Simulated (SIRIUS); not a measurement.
# A series of single points on Sn

System: Sn (I4/mmm, 1 atom in the cell).
Method: Kohn-Sham DFT of a periodic cell, PBEsol, dojo-sr-pbesol-0.4.1-standard, no spin polarisation (SIRIUS 7.12.0).

The 7 runs differ only in the geometry, by an even scaling of the cell at fixed fractional positions. The structure derives from a Materials Project entry.

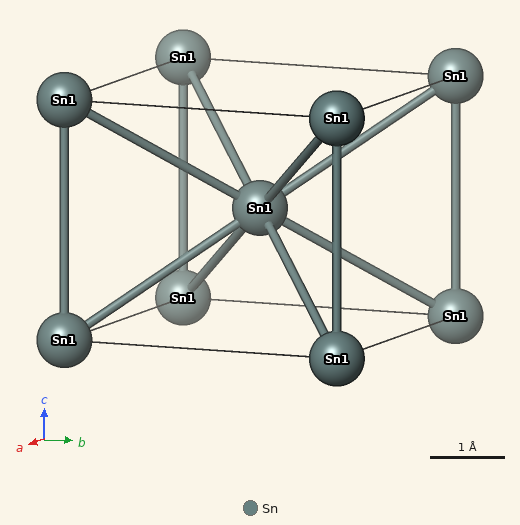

Figure 1. The structure of run 4 (ball-and-stick view of the cell 2 times as large as that of the calculation, set on its symmetry axes, seen slightly off an axis; atoms are numbered from 1 in the order of the input). An atom can appear more than once, as a periodic image.

### Input of run 4
```
{
  "control": {
    "processing_unit": "cpu",
    "verbosity": 2,
    "num_bands_to_print": 14,
    "print_forces": true,
    "print_stress": true
  },
  "parameters": {
    "electronic_structure_method": "pseudopotential",
    "xc_functionals": ["XC_GGA_X_PBE_SOL", "XC_GGA_C_PBE_SOL"],
    "gk_cutoff": 8.5,
    "pw_cutoff": 17.0,
    "ngridk": [10, 10, 10],
    "shiftk": [0, 0, 0],
    "smearing": "fermi_dirac",
    "smearing_width": 0.0018374661,
    "num_bands": 14,
    "num_mag_dims": 0,
    "num_dft_iter": 100,
    "energy_tol": 1e-08,
    "density_tol": 1e-06
  },
  "iterative_solver": {
    "type": "davidson",
    "min_tolerance": 1e-10
  },
  "mixer": {
    "type": "anderson",
    "beta": 0.7,
    "max_history": 8
  },
  "settings": {
    "tol_ne": 1e-10,
    "pseudo_grid_cutoff": 6.5
  },
  "unit_cell": {
    "lattice_vectors": [
      [-0.612008841979, 0.612008841979, 0.500889563355],
      [0.612008841979, -0.612008841979, 0.500889563355],
      [0.612008841979, 0.612008841979, -0.500889563355]
    ],
    "lattice_vectors_scale": 6.2656157538,
    "atom_coordinate_units": "lattice",
    "atom_types": ["Sn"],
    "atom_files": {
      "Sn": "Sn.json"
    },
    "atoms": {
      "Sn": [
        [0.0, 0.0, 0.0]
      ]
    }
  }
}
```

Command:
```bash
upf_to_json Sn.upf
OMP_NUM_THREADS=1 sirius.scf --input=sirius.json --output=out.json --task=0
```

Lattice vectors (Å) and fractional positions of run 4:
```
  -2.029189    2.029189    1.660760
   2.029189   -2.029189    1.660760
   2.029189    2.029189   -1.660760
Sn  0.000000  0.000000  0.000000
```

Run 6 has the same physical settings and fractional positions; its lattice vectors (Å) are:
```
  -2.055892    2.055892    1.682615
   2.055892   -2.055892    1.682615
   2.055892    2.055892   -1.682615
```

### Results, with one run withheld

| run | volume per atom (Å³) | free energy per atom, from the lowest run given (meV) | pressure (GPa) |
| --- | --- | --- | --- |
| 1 | 25.712 | 2.88 | 1.47 |
| 2 | 26.259 | 0.00 | 0.21 |
| 3 | 26.806 | 1.15 | −0.89 |
| 4 | 27.353 | 5.81 | −1.85 |
| 5 | 27.901 | 13.57 | −2.71 |
| 6 | 28.448 | ? | ? |
| 7 | 28.995 | 37.00 | −4.12 |

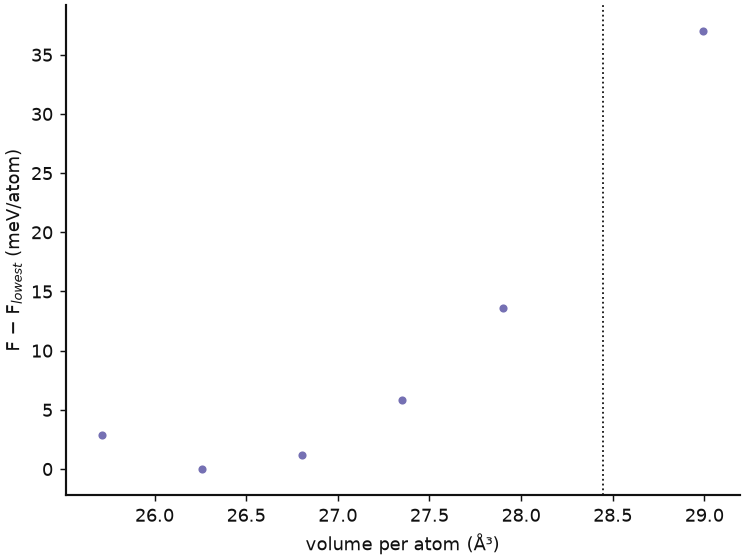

Figure 2. Free energy per atom of the runs given; the dotted line marks run 6.

What should run 6 give?

A cubic polynomial in V^(−2/3) (the Birch–Murnaghan form), fitted to the 6 runs given, misses them by at most 0.01 meV per atom. With x = V^(−2/3) − 0.11074 Å⁻², it reads F = 3.5577 − 3367.8 x + 7.7441e+05 x² + 3.7828e+06 x³ (meV per atom). At run 6 it gives 24.08 meV per atom, and the run itself gives 24.08. The slope of the fit gives a pressure −dF/dV of −3.44 GPa there, and the run prints −3.46 GPa. The fit has its minimum at 26.368 Å³ per atom, where V d²F/dV² gives 55 GPa. Cell shape and fractional positions are held, so this is the stiffness under even scaling; the relaxed bulk modulus wasn't computed.

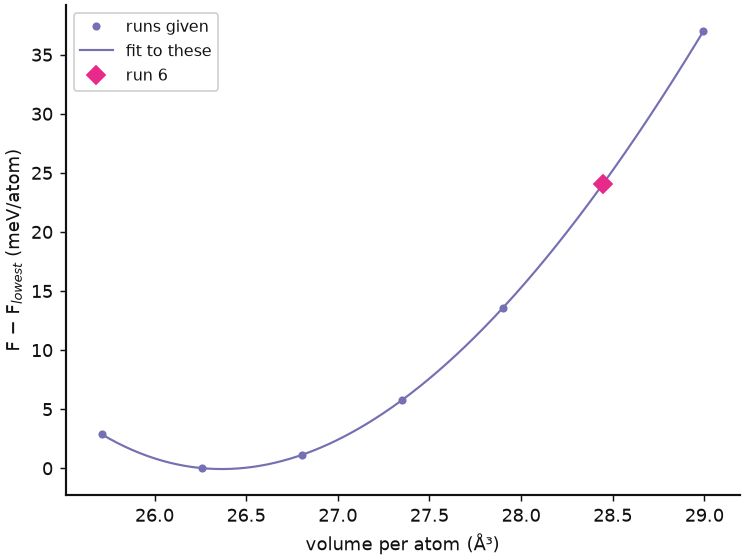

Figure 3. The fit and the withheld run.

### Some lines of the output (run 6)
```
[...]
[find] Efermi                         :       0.37689324
[find] Total energy                   :     -78.62865712 (Ha),    -157.25731423 (Ry)
[find] Free energy (E-TS)             :     -78.62884700 (Ha),    -157.25769400 (Ry)
[find] Efermi                         :       0.37690035
[find] Total energy                   :     -78.62865721 (Ha),    -157.25731442 (Ry)
[find] Free energy (E-TS)             :     -78.62884711 (Ha),    -157.25769422 (Ry)
[find] Efermi                         :       0.37690283
[find] Total energy                   :     -78.62865724 (Ha),    -157.25731447 (Ry)
[find] Free energy (E-TS)             :     -78.62884713 (Ha),    -157.25769426 (Ry)
[find] Efermi                         :       0.37690433
[find] Total energy                   :     -78.62865724 (Ha),    -157.25731448 (Ry)
[find] Free energy (E-TS)             :     -78.62884713 (Ha),    -157.25769427 (Ry)
[find] Efermi                         :       0.37690422
[find] Efermi                         :       0.37690449
```

Run times: 7 timed runs behind this (PBEsol single point) took 43 to 79 s of wall time each (median 60 s), on one thread of AMD EPYC 7R43 (Zen 3). The hosts were shared with other jobs.
